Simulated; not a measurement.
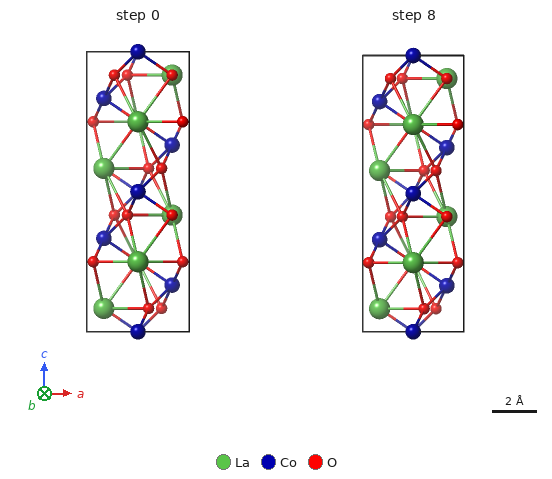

The structure of crystalline LaCoO3 (built on the database structure type) before (left) and after (right) a relaxation, at one scale.

The picture is a ball-and-stick view of the conventional cell (3 times the calculation's cell), seen along the b axis. Lengths and directions refer to the drawn axes.

Theory: DFT, PBEsol, plane waves, PAW. (plane-wave cutoff 420 eV; k-point mesh 6 × 6 × 6; occupations fermi dirac; smearing width 0.02 eV; no spin polarisation; cell and atoms relaxed; force threshold 0.005 eV/Å)

> Describe what moved and what it gained.

After 6 accepted moves (8 points after the start) the energy has fallen by 12.8 meV per atom. Largest force component: 0.028 eV/Å at the start, 0.00033 eV/Å at the end. The pressure goes from −8.00 to −0.01 GPa. The SCF was repeated twice at an unchanged geometry on a basis and grid sized afresh for the cell, which shifted the energy by 1.8 meV per atom at most. The largest moves relative to the cell, 0.026 Å, are those of O atoms. La and Co stay in place. The drawn cell changes as follows: a = b 5.485 → 5.403 Å (−1.5 %), c 12.990 → 12.815 Å (−1.4 %); the volume changes by −4.3 %. Some distances before and after: Co–La 3.347 → 3.297 Å, Co–La 3.247 → 3.204 Å, La–O 2.705 → 2.664 Å, Co–O 1.950 → 1.917 Å. The space group stays R-3c (No. 167).

Cost: the PBEsol relaxation behind this (10 atoms in its input) took 56 s of wall time on 4 threads of Intel Xeon Platinum 8259CL (Skylake/Cascade Lake), with a peak memory of 0.8 GiB. The command was `dft run input.yaml --threads 4 --pin off --max-ram 7372MiB --backend cpu --events-out ev --progress --plain --runs-dir out`. The host was shared with other jobs. The program was a development build.
